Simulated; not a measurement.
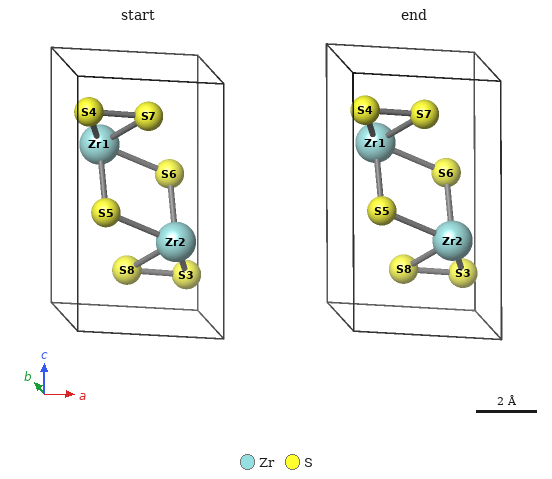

The structure of crystalline ZrS$_{3}$ (built on the database structure type) before (left) and after (right) a relaxation, at one scale.

A ball-and-stick model of the cell of the calculation, seen slightly off an axis.

Method: DFT, r2SCAN+rVV10, plane waves, PAW.

Input
```yaml
crystal:
  lattice:
    - [5.0934530501, 0.0, 0.022083245]
    - [0.0, 3.6106282899, 0.0]
    - [-1.1298119935, 0.0, 8.8221766275]
  atoms:
    - { symbol: Zr, position: [0.2833485086, 0.75, 0.6562232889] }
    - { symbol: Zr, position: [0.7166514914, 0.25, 0.3437767111] }
    - { symbol: S, position: [0.8786793497, 0.75, 0.1643945237] }
    - { symbol: S, position: [0.1213206503, 0.25, 0.8356054763] }
    - { symbol: S, position: [0.2376737081, 0.25, 0.4440269841] }
    - { symbol: S, position: [0.7623262919, 0.75, 0.5559730159] }
    - { symbol: S, position: [0.5290910574, 0.25, 0.8305632225] }
    - { symbol: S, position: [0.4709089426, 0.75, 0.1694367775] }
kpoints:
  mp_grid: { grid: [4, 6, 4] }
hamiltonian:
  xc: r2scan
  dispersion: rvv10
scf:
  occupations: { method: fermi_dirac, width: 0.02 }
relax:
  f_tol: 0.005
  cell: {}
output:
  write_density: true
  write_potential: true
  elf: true
  volumetric_format: npy
```

Command:
```bash
dft run input.yaml --threads 4 --pin off --max-ram 5529MiB --backend cpu --events-out ev --progress --plain --runs-dir out
```

> Describe what moved and what it gained.

The largest moves relative to the cell, 0.047 Å, are those of S3 and S4. S4 goes along [1 0 −1]. Largest moves by element: S 0.047 Å, Zr 0.017 Å. The volume changes by +3.1 %, with a 5.094 → 5.152 Å (+1.1 %), b 3.611 → 3.638 Å (+0.8 %), c 8.894 → 9.009 Å (+1.3 %), β 97.0° → 97.4°. Some distances before and after: Zr1–S6 2.694 → 2.725 Å, S3–S8 2.083 → 2.069 Å, Zr1–S4 2.609 → 2.618 Å, Zr1–S5 2.601 → 2.607 Å. The space group stays P2_1/m (No. 11). The energy falls by 28.3 meV per cell of the calculation in 4 accepted moves (6 points after the start). The largest force component goes from 0.23 to 0.0017 eV/Å. The pressure goes from 1.47 to 0.00 GPa. The line search rejected the trial step at point 1 of the run, counted from 0. At 1 point the geometry stayed and the basis and grid were re-selected for the new cell (energy shift of 1.2 meV per cell of the calculation at most each time). The run took 86 s on 4 threads of Arm Neoverse V1, with other jobs on the host, peak memory 1.1 GiB.
